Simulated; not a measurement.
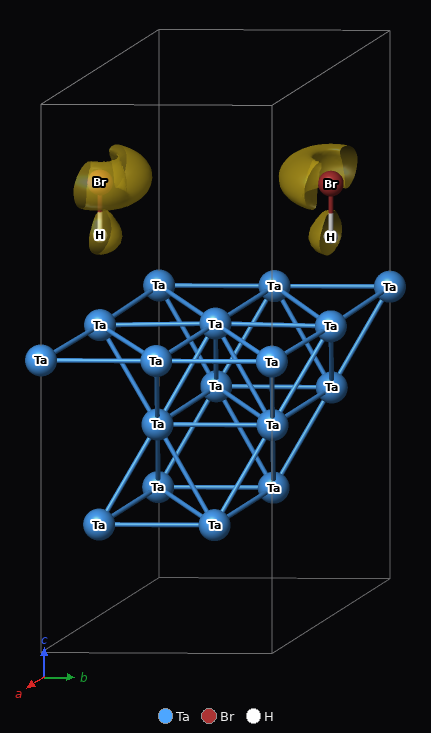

The picture shows: Ta$_{12}$HBr (slab). Isosurface of the ELF at 0.85 (yellow), seen at an oblique angle. Only the valence region is drawn (cores and ρ < 0.01 e/Å³ removed). Sticks mark near contacts.

Computed with an electronic-structure code, DFT PBE+D3(BJ), scalar-relativistic, plane waves, PAW.

Core electrons are frozen (PAW), and the valence fields are smoothed inside the atomic spheres.

Describe the localisation domains.

Answer. The surface consists of one region around a hydrogen nucleus and one region wrapped around Br (its valence shell), counted in one cell of 14 atoms. Counts are for one cell; the picture repeats the cell along the surface. Profiles from the grid: Br–H (1.46 Å): the ELF climbs to about 1 towards the hydrogen, as it does in any bond to H (a covalent bond by its length). Ta–Ta (2.94 Å): the ELF is about 0.35 at the midpoint.

Cost: the PBE+D3(BJ) relaxation behind this (14 atoms in its input) took 24 s of wall time on 4 threads of Intel Xeon Platinum 8488C (Sapphire Rapids), with a peak memory of 1.5 GiB. The host was shared, so the time is rough. The program was a development build.
